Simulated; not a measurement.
**Mending a single-point calculation on TiO2**

System: TiO2 (P2₁/m, 12 atoms in the cell).
Method of run 1: DFT, PBEsol, plane waves, PAW.

The structure derives from an entry of the Crystallography Open Database. Text and figures count atoms from 1; the logs count them from 0 in places.

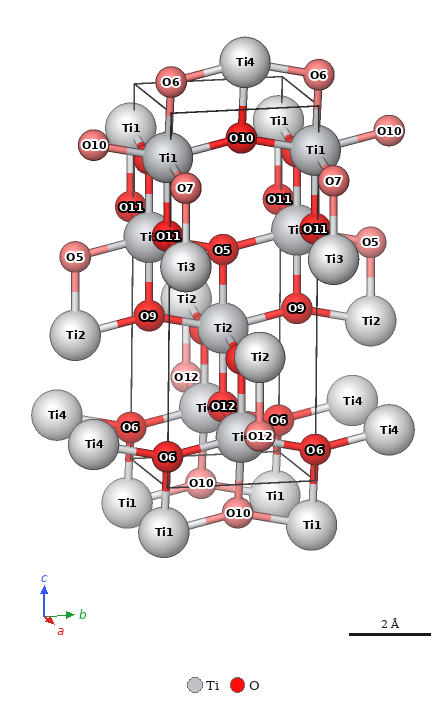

Fig. 1: The input geometry (ball-and-stick view of the cell of the calculation, seen slightly off an axis; neighbours outside the cell are drawn fainter; atoms are numbered from 1 in the order of the input). An atom can appear more than once, as a periodic image.

## Input file, run 1
```yaml
crystal:
  lattice:
    - [-3.770669043, 0.0, 0.0]
    - [0.0, -3.770669043, 0.0]
    - [-0.3770669043, 0.0, 9.5463353711]
  atoms:
    - { symbol: Ti, position: [-0.0875, 0.0, 0.875] }
    - { symbol: Ti, position: [0.4625, 0.5, 0.375] }
    - { symbol: Ti, position: [0.4375, 0.0, 0.625] }
    - { symbol: Ti, position: [-0.0125, 0.5, 0.125] }
    - { symbol: O, position: [0.4417380334, 0.5, 0.5826196664] }
    - { symbol: O, position: [0.9917380334, 1.0, 0.0826196664] }
    - { symbol: O, position: [0.4167380334, 0.0, 0.8326196664] }
    - { symbol: O, position: [0.9667380334, 0.5, 0.3326196664] }
    - { symbol: O, position: [0.4582619666, 0.0, 0.4173803336] }
    - { symbol: O, position: [-0.0917380334, 0.5, 0.9173803336] }
    - { symbol: O, position: [-0.0667380334, 0.0, 0.6673803336] }
    - { symbol: O, position: [0.4832619666, 0.5, 0.1673803336] }
basis:
  ecutwfc: 420
kpoints:
  mp_grid: { grid: [7, 7, 3] }
hamiltonian:
  xc: pbesol
scf:
  occupations: { method: gaussian, width: 0.05 }
  max_iter: many
output:
  forces: true
  eigenvalues: true
  stress: true
```

Command:
```bash
dft run input.yaml --threads 2 --pin off --max-ram 5120MiB --backend cpu --events-out ev --progress --plain --runs-dir out
```

Hardware: 2 threads of Intel Xeon @ 2.60GHz (Ice Lake), 24 GiB of memory available, shared host.

## Output (run 1)
```
Error: YAML parse error: error: line 27 column 13: invalid u64
  --> <input>:27:13
   |
25 | scf:
26 |   occupations: { method: gaussian, width: 0.05 }
27 |   max_iter: many
   |             ^ invalid u64
28 | output:
29 |   forces: true
   |
```

What went wrong, and how is the input to be mended?

Answer. A setting was made wrong on purpose: a value of the wrong type. The program refused the input: “YAML parse error: error: line 27 column 13: invalid u64 --> <input>:27:13 | 25 | scf: 26 | occupations: { method: gaussian, width: 0.05 } 27 | max_iter: many | ^ invalid u64 28 | output: 29 | forces: true |”

A run of the same system that converges differs from this input as follows (lines with − go, lines with + come):
```diff
-  max_iter: many
```

## Output, shortened to warnings, some set-up lines, iterations and results (run 2)
```
Basis set: ecut = 420 eV, 2641 PW (Γ), exchange–correlation on 54×54×128 points (8 copies of the dense FFT grid, shifted against one another)
Symmetry: 4 space group operations
k-points: 44 of 147
Initial density: superposition of atomic densities (neutral atoms: chi_scale 0, normalization atom), corrected by the library's trained network
[...]
SCF iter   1: F=—  HF=-14399.455915 eV  |F-HF|=—  |Δ(HF+E_count)|=         —  Δρ=1.61e-2  dr2=2.70e-1  ethr=1.77e-3  ⟨swp⟩=5.0  Hψ=10077  notcnv=0  defer=4
SCF iter   2: F=—  HF=-14399.404241 eV  |F-HF|=—  |Δ(HF+E_count)|=   5.17e-2  Δρ=6.76e-3  dr2=5.56e-2  ethr=2.81e-4  ⟨swp⟩=2.0  Hψ=4683  notcnv=0  defer=247
SCF iter   3: F=—  HF=-14399.394275 eV  |F-HF|=—  |Δ(HF+E_count)|=   9.97e-3  Δρ=2.43e-3  dr2=5.97e-3  ethr=5.79e-5  ⟨swp⟩=2.0  Hψ=3731  notcnv=0  defer=71
SCF iter   4: F=—  HF=-14399.393566 eV  |F-HF|=—  |Δ(HF+E_count)|=   7.09e-4  Δρ=6.48e-4  dr2=5.01e-4  ethr=6.21e-6  ⟨swp⟩=2.8  Hψ=4488  notcnv=0  defer=71
SCF iter   5: F=—  HF=-14399.393746 eV  |F-HF|=—  |Δ(HF+E_count)|=   1.80e-4  Δρ=2.13e-4  dr2=6.92e-5  ethr=5.22e-7  ⟨swp⟩=2.0  Hψ=3389  notcnv=0  defer=71
SCF iter   6: F=—  HF=-14399.394198 eV  |F-HF|=—  |Δ(HF+E_count)|=   4.52e-4  Δρ=1.54e-4  dr2=3.21e-5  ethr=7.21e-8  ⟨swp⟩=2.0  Hψ=3779  notcnv=0  defer=71
SCF iter   7: F=—  HF=-14399.394201 eV  |F-HF|=—  |Δ(HF+E_count)|=   2.97e-6  Δρ=4.84e-5  dr2=2.87e-6  ethr=3.34e-8  ⟨swp⟩=2.0  Hψ=3425  notcnv=0  defer=71
SCF iter   8: F=—  HF=-14399.394202 eV  |F-HF|=—  |Δ(HF+E_count)|=   1.15e-6  Δρ=1.68e-5  dr2=3.53e-7  ethr=2.99e-9  ⟨swp⟩=2.0  Hψ=3505  notcnv=0  defer=71
SCF iter   9: F=-14399.394202 eV  HF=-14399.394202 eV  |F-HF|=3.43e-8  |Δ(HF+E_count)|=   9.04e-8  Δρ=7.92e-6  dr2=8.97e-8  ethr=1.04e-10  ⟨swp⟩=7.6  Hψ=9595  notcnv=0
SCF 1 converged in 9 iterations: F = -14399.394202 eV  dr2 = 8.97e-8
SCF converged after 9 iterations
Free energy (F): -14399.394202 eV
Harris-Foulkes:  -14399.394202 eV  (|F-HF|=3.43e-8)
Internal energy: -14399.394202 eV  (E = F + TS)
E sigma→0 (E₀):  -14399.394202 eV
Fermi energy:    8.352569 eV
--- Per-component energies (eV) ---
  E_band       = -909.574223
  E_kinetic    = 2489.263695
  E_local      = -7096.144397  (includes V_loc(G=0)·N_el)
  E_nonlocal   = 400.670314
  E_hartree    = 2743.147092
  E_xc         = -973.728510
  E_vxc        = -1239.402336  (∫ρ·V_xc dr)
  E_paw        = -5297.893339  (= ΣΔE_a)
  E_vpaw       = -950.286295  (= ΣTr[D̂ρ^β])
  E_aug_tail   = 0.020048  (compensation charges beyond the density's cutoff)
  E_ewald      = -6665.568945
  E_core_change = 0.839841  (= ΣΔE_core)
  E_smearing   = -0.000000  (= −TS)
  E_closure    = -0.000000  (closes the sum)
  Σ components = -14399.394202   (vs F -14399.394202, Δ=0.00e0)
--- Forces (eV/Å), atoms counted from 1 ---
  atom   1  Ti    -0.03007486     0.00000000     0.13509441
  atom   2  Ti     0.01023513     0.00000000    -0.04136931
  atom   3  Ti    -0.01023513     0.00000000     0.04136931
  atom   4  Ti     0.03007486     0.00000000    -0.13509441
  atom   5  O      0.00421022     0.00000000    -0.00488174
  atom   6  O      0.06109609     0.00000000    -0.21619088
  atom   7  O     -0.26770478     0.00000000    -0.14349111
  atom   8  O      0.05486780     0.00000000    -0.09961496
  atom   9  O     -0.00421022     0.00000000     0.00488174
  atom  10  O     -0.06109609     0.00000000     0.21619088
  atom  11  O     -0.05486780     0.00000000     0.09961496
  atom  12  O      0.26770478     0.00000000     0.14349111
  max |Σ_I F_I| component: 5.55e-17 eV/Å
--- Stress (GPa, compression-positive) ---
        0.173938       0.000000       1.758497
        0.000000      -1.231184       0.000000
        1.758497       0.000000      -1.196495
  P = ⅓ Tr σ = -0.7512 GPa (-7.512 kbar)
```

## The two runs side by side

| quantity | run 1 | run 2 |
| --- | --- | --- |
| outcome | refused | converged |
| free energy per atom (eV) | – | −1199.9495 |
| gap on the mesh (eV) | – | 2.09 |
| pressure (GPa) | – | −0.75 |
| volume per atom (Å³) | – | 11.31 |
| largest force (eV/Å) | – | 0.304 |
| SCF iterations | – | 9 |
| irreducible k-points | – | 44 |
| plane waves at Γ | – | 2641 |
